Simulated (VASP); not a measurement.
Core levels calculation of HfSi$_{2}$ (part 1 of 2)

HfSi$_{2}$ (Cmcm, 12 atoms in the cell), computed with Kohn-Sham DFT of a periodic cell, PBEsol, VASP PAW PBE potentials, recommended, no spin polarisation (VASP 6.6.1).

The structure derives from an entry of the Crystallography Open Database.

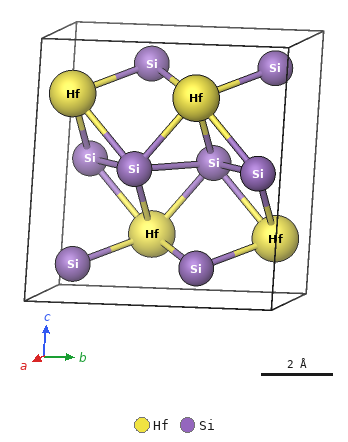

**Figure 1.** The structure as given in the input (ball-and-stick view of the reduced cell, seen slightly off an axis). Near neighbours in the crystal (not all of them lie inside the picture): Hf has 10 Si at 2.67 to 3.02 Å; Si has 6 Hf at 2.67 to 3.02 Å and 2 Si at 2.50 Å; Si has 4 Hf at 2.78 to 2.79 Å and 4 Si at 2.59 Å.

### INCAR
```
PREC = Accurate ; ENCUT = 520
EDIFF = 1E-6 ; ISMEAR = 1
SIGMA = 0.1 ; LREAL = False
LASPH = True ; NELM = 80
ALGO = Normal ; ISIF = 2
LWAVE = False ; LCHARG = False
GGA = PS ; ICORELEVEL = 1
KPAR = 4
```

### KPOINTS
```
Automatic mesh
0
Gamma
  13 13 7
```

### POSCAR
```
HfSi2
1.0
    1.8360000000     -7.2850000000      0.0000000000
    1.8360000000      7.2850000000      0.0000000000
    0.0000000000      0.0000000000      7.2820000000
Hf Si
4 8
Direct
    0.8940000000      0.1060000000      0.1250000000
    0.8940000000      0.1060000000      0.6250000000
    0.1060000000      0.8940000000      0.3750000000
    0.1060000000      0.8940000000      0.8750000000
    0.5590000000      0.4410000000      0.1250000000
    0.5590000000      0.4410000000      0.6250000000
    0.4410000000      0.5590000000      0.3750000000
    0.4410000000      0.5590000000      0.8750000000
    0.2500000000      0.7500000000      0.1250000000
    0.2500000000      0.7500000000      0.6250000000
    0.7500000000      0.2500000000      0.3750000000
    0.7500000000      0.2500000000      0.8750000000
```

Hardware: 4 threads of Intel Xeon (Granite Rapids), 64 GiB of memory available, shared host.

Command:
```bash
cat potpaw_PBE.64/Hf_pv/POTCAR potpaw_PBE.64/Si/POTCAR > POTCAR
mpirun -np 4 vasp_std > vasp.out
```

### OSZICAR
```
N       E                     dE             d eps       ncg     rms          rms(c)
DAV:   1     0.282152690879E+03    0.28215E+03   -0.35613E+04 16952   0.153E+03
DAV:   2    -0.760710283159E+02   -0.35822E+03   -0.35027E+03 20205   0.332E+02
DAV:   3    -0.978617664466E+02   -0.21791E+02   -0.21467E+02 21261   0.546E+01
DAV:   4    -0.983475719726E+02   -0.48581E+00   -0.48196E+00 20360   0.890E+00
DAV:   5    -0.983556666988E+02   -0.80947E-02   -0.80774E-02 20517   0.114E+00    0.944E+01
DAV:   6    -0.961257411960E+02    0.22299E+01   -0.66481E+00 19228   0.844E+00    0.581E+01
DAV:   7    -0.959071012720E+02    0.21864E+00   -0.23136E+00 20282   0.600E+00    0.579E+00
DAV:   8    -0.958299247874E+02    0.77176E-01   -0.51952E-01 19348   0.259E+00    0.174E+00
DAV:   9    -0.958320558998E+02   -0.21311E-02   -0.49915E-02 20800   0.821E-01    0.951E-01
DAV:  10    -0.958304916910E+02    0.15642E-02   -0.99609E-03 19769   0.311E-01    0.601E-01
DAV:  11    -0.958304829977E+02    0.86933E-05   -0.57931E-04 20162   0.942E-02    0.692E-02
DAV:  12    -0.958304772683E+02    0.57293E-05   -0.25305E-05 20887   0.199E-02    0.332E-02
DAV:  13    -0.958304766273E+02    0.64102E-06   -0.38771E-06 16671   0.851E-03
   1 F= -.95830477E+02 E0= -.95830385E+02  d E =-.274341E-03
```

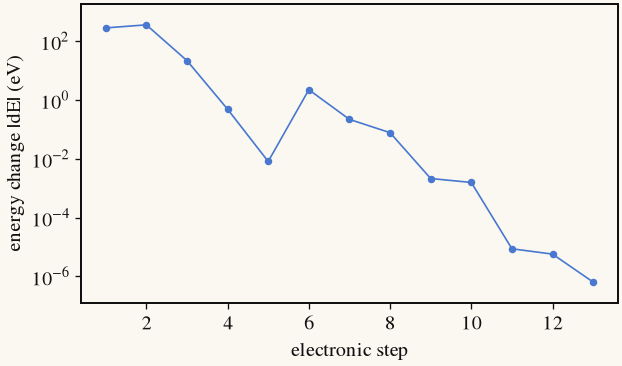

**Figure 2.** Convergence of the self-consistent field: energy change |dE| against the electronic step. It takes 13 electronic steps. The density is held fixed in the first few steps, and dE rises again when its update begins.

### Parts of OUTCAR
```
PREC = Accurate
   ENCUT = 520
   EDIFF = 1E-6
   ISMEAR = 1
   LREAL = False
   LASPH = True
   NELM = 80
   ISIF = 2
   GGA = PS

 ion  position               nearest neighbor table
   1  0.894  0.106  0.125-   7 2.67   8 2.67   7 2.67   8 2.67  11 2.78  12 2.78   9 2.79   9 2.79
                             5 3.02   5 3.02   3 3.59   4 3.59   2 3.64   2 3.64
   2  0.894  0.106  0.625-   7 2.67   8 2.67   7 2.67   8 2.67  11 2.78  12 2.78  10 2.79  10 2.79
                             6 3.02   6 3.02   3 3.59   4 3.59   1 3.64   1 3.64
   3  0.106  0.894  0.375-   5 2.67   6 2.67   5 2.67   6 2.67   9 2.78  10 2.78  11 2.79  11 2.79
                             7 3.02   7 3.02   1 3.59   2 3.59   4 3.64   4 3.64
   4  0.106  0.894  0.875-   5 2.67   6 2.67   5 2.67   6 2.67   9 2.78  10 2.78  12 2.79  12 2.79
                             8 3.02   8 3.02   1 3.59   2 3.59   3 3.64   3 3.64
   5  0.559  0.441  0.125-   7 2.50   8 2.50   3 2.67   4 2.67   3 2.67   4 2.67   1 3.02   1 3.02

   6  0.559  0.441  0.625-   7 2.50   8 2.50   3 2.67   4 2.67   3 2.67   4 2.67   2 3.02   2 3.02

   7  0.441  0.559  0.375-   5 2.50   6 2.50   1 2.67   2 2.67   1 2.67   2 2.67   3 3.02   3 3.02

   8  0.441  0.559  0.875-   5 2.50   6 2.50   1 2.67   2 2.67   1 2.67   2 2.67   4 3.02   4 3.02

   9  0.250  0.750  0.125-  11 2.59  12 2.59  11 2.59  12 2.59   3 2.78   4 2.78   1 2.79   1 2.79

  10  0.250  0.750  0.625-  11 2.59  12 2.59  11 2.59  12 2.59   3 2.78   4 2.78   2 2.79   2 2.79

  11  0.750  0.250  0.375-   9 2.59  10 2.59   9 2.59  10 2.59   1 2.78   2 2.78   3 2.79   3 2.79

  12  0.750  0.250  0.875-   9 2.59  10 2.59   9 2.59  10 2.59   1 2.78   2 2.78   4 2.79   4 2.79

  LATTYP: Found a base centered orthorhombic cell.
 ALAT       =     3.6720000000
 B/A-ratio  =     3.9678649237
 C/A-ratio  =     1.9831154684

  Lattice vectors:

 A1 = (   1.8360000000,  -7.2850000000,   0.0000000000)
 A2 = (   1.8360000000,   7.2850000000,   0.0000000000)
 A3 = (   0.0000000000,   0.0000000000,   7.2820000000)

Analysis of symmetry for initial positions (statically):
=====================================================================
 Subroutine PRICEL returns following result:

  LATTYP: Found a base centered orthorhombic cell.
 ALAT       =     3.6720000000
 B/A-ratio  =     3.9678649237
 C/A-ratio  =     0.9915577342

  Lattice vectors:

 A1 = (   1.8360000000,  -7.2850000000,   0.0000000000)
 A2 = (   1.8360000000,   7.2850000000,   0.0000000000)
 A3 = (   0.0000000000,   0.0000000000,   3.6410000000)

   2 primitive cells build up your supercell.

 Routine SETGRP: Setting up the symmetry group for a
 base centered orthorhombic supercell.

 Subroutine GETGRP returns: Found  8 space group operations
 (whereof  4 operations were pure point group operations)
 out of a pool of  8 trial point group operations.

The static configuration has the point symmetry C_2h.
 The point group associated with its full space group is D_2h.

Analysis of symmetry for dynamics (positions and initial velocities):
=====================================================================
 Subroutine PRICEL returns following result:

  LATTYP: Found a base centered orthorhombic cell.
 ALAT       =     3.6720000000
 B/A-ratio  =     3.9678649237
 C/A-ratio  =     0.9915577342

  Lattice vectors:

 A1 = (   1.8360000000,  -7.2850000000,   0.0000000000)
 A2 = (   1.8360000000,   7.2850000000,   0.0000000000)
 A3 = (   0.0000000000,   0.0000000000,   3.6410000000)

   2 primitive cells build up your supercell.

 Routine SETGRP: Setting up the symmetry group for a
 base centered orthorhombic supercell.

 Subroutine GETGRP returns: Found  8 space group operations
 (whereof  4 operations were pure point group operations)
 out of a pool of  8 trial point group operations.

The dynamic configuration has the point symmetry C_2h.
 The point group associated with its full space group is D_2h.

 Subroutine INISYM returns: Found  8 space group operations
 (whereof  4 operations are pure point group operations),
 and found     2 'primitive' translations

----------------------------------------------------------------------------------------

                                     Primitive cell

  volume of cell :      97.3986

  direct lattice vectors                    reciprocal lattice vectors
     1.836000000 -7.285000000  0.000000000     0.272331155 -0.068634180  0.000000000
     1.836000000  7.285000000  0.000000000     0.272331155  0.068634180  0.000000000
     0.000000000  0.000000000  3.641000000     0.000000000  0.000000000  0.274649821

  length of vectors
     7.512797149  7.512797149  3.641000000     0.280846770  0.280846770  0.274649821

  position of ions in fractional coordinates (direct lattice)
     0.894000000  0.106000000  0.250000000
     0.106000000  0.894000000  0.750000000
     0.559000000  0.441000000  0.250000000
     0.441000000  0.559000000  0.750000000
     0.250000000  0.750000000  0.250000000
     0.750000000  0.250000000  0.750000000

  ion indices of the primitive-cell ions
   primitive index   ion index
                 1           1
                 2           3
                 3           5
                 4           7
                 5           9
                 6          11

----------------------------------------------------------------------------------------

 KPOINTS: Automatic mesh

Automatic generation of k-mesh.
 Grid dimensions read from file:
 generate k-points for:   13   13    7

 Generating k-lattice:

  Cartesian coordinates                     Fractional coordinates (reciprocal lattice)
     0.020948550 -0.005279552  0.000000000     0.076923077 -0.000000000  0.000000000
     0.020948550  0.005279552  0.000000000    -0.000000000  0.076923077  0.000000000
     0.000000000  0.000000000  0.019617844     0.000000000  0.000000000  0.142857143

  Length of vectors
     0.021603598  0.021603598  0.019617844

  Shift w.r.t. Gamma in fractional coordinates (k-lattice)
     0.000000000  0.000000000  0.000000000

 Subroutine IBZKPT returns following result:
 ===========================================

 Found    196 irreducible k-points:

 Following reciprocal coordinates:
            Coordinates               Weight
  0.000000  0.000000  0.000000      1.000000
  0.076923 -0.000000  0.000000      4.000000
  0.153846  0.000000  0.000000      4.000000
  0.230769  0.000000  0.000000      4.000000
  0.307692  0.000000  0.000000      4.000000
  0.384615  0.000000  0.000000      4.000000
  0.461538 -0.000000  0.000000      4.000000
  0.076923  0.076923  0.000000      2.000000
  0.153846  0.076923  0.000000      4.000000
  0.230769  0.076923  0.000000      4.000000
  0.307692  0.076923  0.000000      4.000000
  0.384615  0.076923  0.000000      4.000000
  0.461538  0.076923  0.000000      4.000000
 -0.461538  0.076923  0.000000      4.000000
 -0.384615  0.076923  0.000000      4.000000
 -0.307692  0.076923  0.000000      4.000000
 -0.230769  0.076923  0.000000      4.000000
 -0.153846  0.076923  0.000000      4.000000
 -0.076923  0.076923  0.000000      2.000000
  0.153846  0.153846  0.000000      2.000000
  0.230769  0.153846  0.000000      4.000000
  0.307692  0.153846  0.000000      4.000000
  0.384615  0.153846  0.000000      4.000000
  0.461538  0.153846  0.000000      4.000000
 [... further k-points ...]
   k-points           NKPTS =    196   k-points in BZ     NKDIM =    196   number of bands    NBANDS=     43
   number of dos      NEDOS =    301   number of ions     NIONS =     12
   total plane-waves  NPLWV = 169344
   dimension x,y,z NGX =    56 NGY =   56 NGZ =   54
   dimension x,y,z NGXF=   112 NGYF=  112 NGZF=  108
   ions per type =               4   8
   NGX,Y,Z   is equivalent  to a cutoff of  12.39, 12.39, 12.33 a.u.
   NGXF,Y,Z  is equivalent  to a cutoff of  24.78, 24.78, 24.66 a.u.
 SYSTEM =  unknown system
   PREC   = accura    normal or accurate (medium, high low for compatibility)
   ISTART =      0    job   : 0-new  1-cont  2-samecut
   ICHARG =      2    charge: 1-file 2-atom 10-const
   ISPIN  =      1    spin polarized calculation?
   LNONCOLLINEAR =      F non collinear calculations
   LSORBIT =      F    spin-orbit coupling
   LASPH  =      T    aspherical Exc in radial PAW
   ENCUT  =  520.0 eV  38.22 Ry    6.18 a.u.  13.97 13.97 13.54*2*pi/ulx,y,z
   NELM   =     80;   NELMIN=  2; NELMDL= -5     # of ELM steps
   EDIFF  = 0.1E-05   stopping-criterion for ELM
   LREAL  =      F    real-space projection
   EDIFFG = 0.1E-04   stopping-criterion for IOM
   NSW    =      0    number of steps for IOM
   IBRION =     -1    ionic relax: 0-MD 1-quasi-New 2-CG
   NFREE  =      0    steps in history (QN), initial steepest desc. (CG)
   ISIF   =      2    stress and relaxation
   ISYM   =      2    0-nonsym 1-usesym 2-fastsym
   POTIM  = 0.5000    time-step for ionic-motion
   TEBEG  =    0.0;   TEEND  =   0.0 temperature during run
   PSTRESS=    0.0 pullay stress
   NELECT =      72.0000    total number of electrons
   NUPDOWN=      -1.0000    fix difference up-down
   EMIN   =  10.00;   EMAX   =-10.00  energy-range for DOS
   EFERMI =   0.00;   METHOD = LEGACY
   ISMEAR =     1;   SIGMA  =   0.10  broadening in eV -4-tet -1-fermi 0-gaus
   EFERMI_NEDOS =   21; number of points for ismear=-14 and -15
   IALGO  =     38    algorithm
   IMIX   =      4    mixing-type and parameters
     AMIX     =   0.40;   BMIX     =  1.00
     AMIX_MAG =   1.60;   BMIX_MAG =  1.00
  volume/ion in A,a.u.               =      16.23       109.55
  Fermi-wavevector in a.u.,A,eV,Ry     =   1.174874  2.220190 18.780521  1.380329
  Thomas-Fermi vector in A             =   2.311264
   LORBIT       =      0    0 simple, 1 ext, 2 COOP (PROOUT), +10 PAW based schemes
   GGA     = PS    functional components
   LHFCALC =     F    Hartree Fock is set to
   AEXX    =    0.0000 exact exchange contribution
   IVDW    =     0    specifies the selected vdW correction
   LEPSILON=     F    determine dielectric tensor
   LRPA    =     F    only Hartree local field effects (RPA)
 non-spin polarized calculation
 Methfessel and Paxton  Order N= 1 SIGMA  =   0.10
  energy-cutoff  :      520.00
  volume of cell :      194.80
 maximum number of plane-waves:      5272
   NGX = 27   NGY = 27   NGZ = 27

 number of electron      71.9999994 magnetization

 Free energy of the ion-electron system (eV)
  ---------------------------------------------------
  ext. energy  EPLUGINS =         0.00000000
  ---------------------------------------------------
  free energy    TOTEN  =       -95.83047663 eV

  energy without entropy =      -95.83020229  energy(sigma->0) =      -95.83038518

 the core state eigenenergies are
   1-  1s -65247.4298  2s -11146.0162  2p  -9783.2390  3s  -2529.3569  3p  -2122.4313
       3d  -1641.5126  4s   -498.8524  4p   -365.3985  4d   -193.1113  4f     -3.4076
       5s    -53.5135
   2-  1s -65247.4298  2s -11146.0162  2p  -9783.2390  3s  -2529.3569  3p  -2122.4313
       3d  -1641.5126  4s   -498.8524  4p   -365.3985  4d   -193.1113  4f     -3.4076
       5s    -53.5135
   3-  1s -65247.4298  2s -11146.0162  2p  -9783.2390  3s  -2529.3569  3p  -2122.4313
       3d  -1641.5126  4s   -498.8524  4p   -365.3985  4d   -193.1113  4f     -3.4076
       5s    -53.5135
   4-  1s -65247.4298  2s -11146.0162  2p  -9783.2390  3s  -2529.3569  3p  -2122.4313
       3d  -1641.5126  4s   -498.8524  4p   -365.3985  4d   -193.1113  4f     -3.4076
       5s    -53.5135
   5-  1s  -1772.0023  2s   -125.9922  2p    -82.0182
   6-  1s  -1772.0023  2s   -125.9922  2p    -82.0182
   7-  1s  -1772.0023  2s   -125.9922  2p    -82.0182
   8-  1s  -1772.0023  2s   -125.9922  2p    -82.0182
   9-  1s  -1772.3230  2s   -126.1461  2p    -82.1825
  10-  1s  -1772.3230  2s   -126.1461  2p    -82.1825
  11-  1s  -1772.3230  2s   -126.1461  2p    -82.1825
  12-  1s  -1772.3230  2s   -126.1461  2p    -82.1825

 E-fermi :   8.3200     XC(G=0): -11.4911     alpha+bet :-15.3293
```

Time and hardware: the VASP run behind this (12 atoms in its input) took 7.7 min of wall time on 4 MPI ranks of Intel Xeon 6975P-C (Granite Rapids). The machine was shared with other jobs, which can slow a run.
